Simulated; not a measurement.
```cif
data_structure
_symmetry_space_group_name_H-M 'P 1'
_symmetry_Int_Tables_number 1
_cell_length_a 4.0780
_cell_length_b 4.0780
_cell_length_c 6.5570
_cell_angle_alpha 90.000
_cell_angle_beta 90.000
_cell_angle_gamma 90.000
_cell_volume 109.04
loop_
_atom_site_label
_atom_site_type_symbol
_atom_site_fract_x
_atom_site_fract_y
_atom_site_fract_z
_atom_site_occupancy
Mn1 Mn 0.00000 0.00000 0.00000 1
Mn2 Mn 0.50000 0.50000 0.00000 1
Mn3 Mn 0.50000 0.00000 0.28970 1
Mn4 Mn 0.00000 0.50000 0.71030 1
Sb1 Sb 0.50000 0.00000 0.72070 1
Sb2 Sb 0.00000 0.50000 0.27930 1
```

Space group P4/nmm; the calculation finds a residual pressure of about −3 GPa at this fixed cell; spin-polarised. Net moment 13.1 μB in the 6-atom cell of the calculation; other magnetic orders weren't tried. Another magnetic order may lie lower.

Computed with an electronic-structure code, DFT PBE, scalar-relativistic, plane waves, PAW.

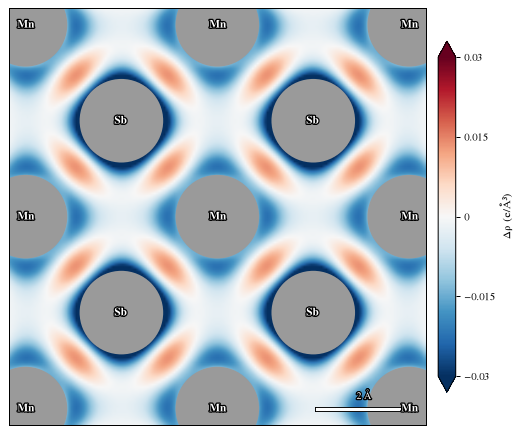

Mn2Sb. Bonding charge density, ρ(crystal) − Σ ρ(neutral atoms): a map on the (001) plane of the conventional cell, with grey discs over the atomic cores. Cores are masked to 0.9 Å (Mn) and 0.9 Å (Sb).

In a PAW calculation such maps are meaningful between the atoms, not at the nuclei.

Describe the bonding charge.

Answer. Mn–Sb (2.74 Å): Δρ is +0.015 e/Å³ at the midpoint (this contact isn't in the plane drawn).
Mn–Mn (2.79 Å): Δρ is +0.009 e/Å³ at the midpoint (this contact isn't in the plane drawn).
Over the whole cell, outside the masked cores, the largest gain, 0.05 e/Å³, lies 1.3 Å from an antimony nucleus and 1.6 Å from a manganese one, and the largest loss lies at the edge of the masked core of Sb.
The rearranged charge, half the integral of |Δρ|, is about 0.13 e an atom.
Bader charges: Mn +0.20 to +0.42 and Sb −0.63 e.

Metal or insulator at this level?

Answer. It is metallic at this level of theory.

The SCF state may not be the lowest one: other magnetic or orbital orders weren't excluded.

The run took 2.2 min on 2 threads of Arm Neoverse N1, on a shared host, peak memory 0.84 GiB.
